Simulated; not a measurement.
Cell and atoms:

```yaml
crystal:
  lattice:
    - [4.89000, 0.00000, 0.00000]
    - [-2.44500, 4.23486, 0.00000]
    - [0.00000, 0.00000, 3.88000]
  atoms:
    - { symbol: C, position: [0.66667, 0.33333, 0.18400] }
    - { symbol: C, position: [0.33333, 0.66667, 0.18400] }
    - { symbol: C, position: [0.66667, 0.33333, 0.81600] }
    - { symbol: C, position: [0.33333, 0.66667, 0.81600] }
    - { symbol: C, position: [0.50000, 0.50000, 0.34000] }
    - { symbol: C, position: [0.00000, 0.50000, 0.34000] }
    - { symbol: C, position: [0.50000, 0.00000, 0.34000] }
    - { symbol: C, position: [0.50000, 0.50000, 0.66000] }
    - { symbol: C, position: [0.50000, 0.00000, 0.66000] }
    - { symbol: C, position: [0.00000, 0.50000, 0.66000] }
```

Summarise the structure in words.

Answer. The element is carbon. Space group: P6/mmm (No. 191). Lattice: primitive hexagonal. The cell holds ten atoms. C takes two kinds of site: 4h with four C in a distorted tetrahedral arrangement at 1.43 to 1.54 Å; 6i with three C at 1.24 to 1.54 Å. The bonds build a three-dimensional framework.

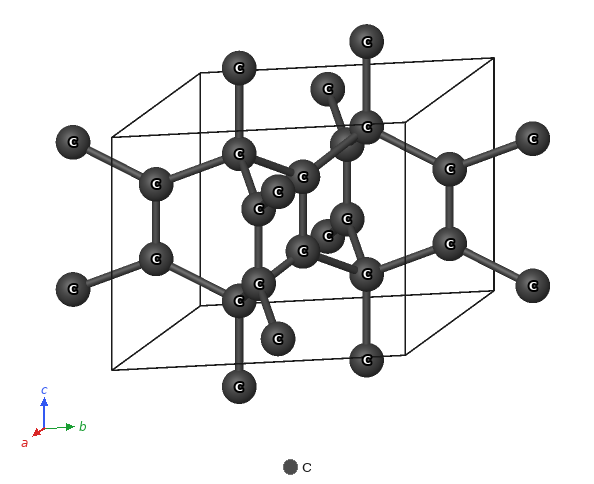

We look at a ball-and-stick model of the crystal slightly off an axis. The parallelepiped is the conventional unit cell. Bonded atoms from the next cells complete the picture. Colours: carbon dark grey.

Starting structure: a structure as deposited in the Crystallography Open Database. Earlier steps of the study, as a rule a relaxation of our own, may have changed the cell and positions, so they can lie some per cent off the listed ones. A calculation with the program used it as input.

At this level of theory the run's own cell isn't at rest (compressed, at 20 GPa and force components up to 4.7 eV/Å), so its distances can differ from those at equilibrium, the more so the softer the solid.
